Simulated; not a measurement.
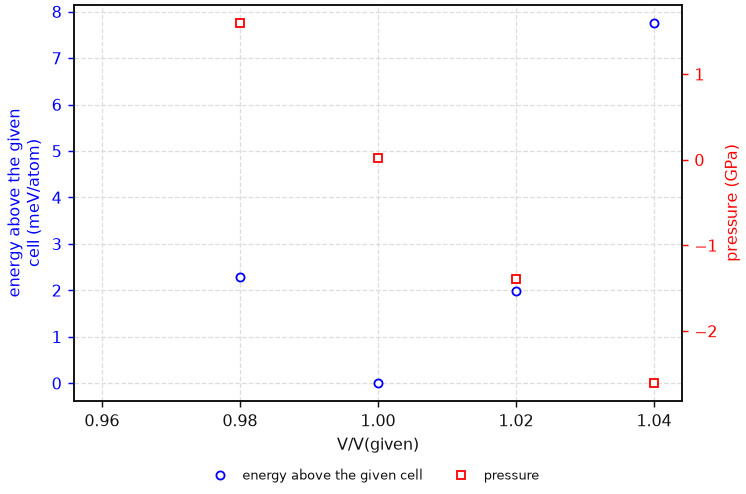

The figure shows the energy above the given cell and pressure against V/V(given) for LuCuTe₂, space group P-3m1 (No. 164).

Cell as given: a = 4.039 Å, b = 4.039 Å, c = 6.465 Å, α = 90.00°, β = 90.00°, γ = 120.00°; 4 atoms.

Method: plane-wave density functional theory, PAW datasets, Gaussian smearing 0.05 eV: equation of state, the given zero-pressure cell scaled in volume with shape and atoms relaxed. Level: PBEsol with D3(BJ), no spin polarisation. The state reached is without moments.

- exact exchange fraction: 0
- fraction rule: fixed
- exchange screening: 0 1/Å
- wave cutoff: 420 eV
- k mesh: 6×6×4

V(given) is 22.83 Å³/atom.

The point at V/V(given) 0.96 is left out of the plot. What does the calculation give there?

| V/V(given) | energy above the given cell (meV/atom) | pressure (GPa) |
| --- | --- | --- |
| 0.96 | 9.17 | 3.25 |

Limits of the calculation: no spin-orbit coupling, which matters for these elements.

Cost: 5 of the runs behind this (inputs of 4 atoms) took 8.9 to 12 s of wall time each (median 9.9 s), on 4 threads of Arm Neoverse V1. The hosts were shared, and the program was a development build.
